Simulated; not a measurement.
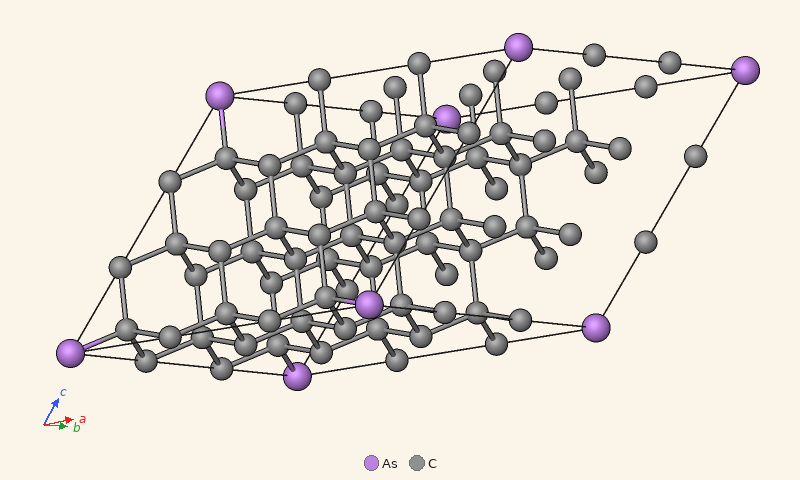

View from a general direction, drawn as a ball-and-stick model. The lines enclose the simulation cell; boundary atoms appear with their images.

State composition, symmetry and coordination.

This is AsC$_{53}$. Its lattice is face-centred cubic, its space group F-43m (No. 216). The cell holds 54 atoms (1 As, 53 C), Z = 1. Each As atom has four C in a tetrahedral arrangement around it. Numbers of contacts at bonding distance: C 4. The bonds build a three-dimensional framework.

The structure was taken from a measured structure from the Crystallography Open Database, repeated into a supercell with a point defect put in. Earlier steps of the study may have refined or changed the cell and positions. The program was used for an electronic-structure calculation on it.

At this level of theory the cell isn't at rest (compressed, at 27 GPa and force components up to 10.0 eV/Å), so its distances can differ from those at equilibrium, the more so the softer the solid.

The run behind this (54 atoms in its input) took 43 s (wall time) on one thread of Arm Neoverse V1. The command was `dft run input.yaml --threads 1 --pin off --max-ram 3072MiB --backend cpu --events-out ev --progress --plain --runs-dir out`. The host was shared, so the time is rough. The program was a development build.
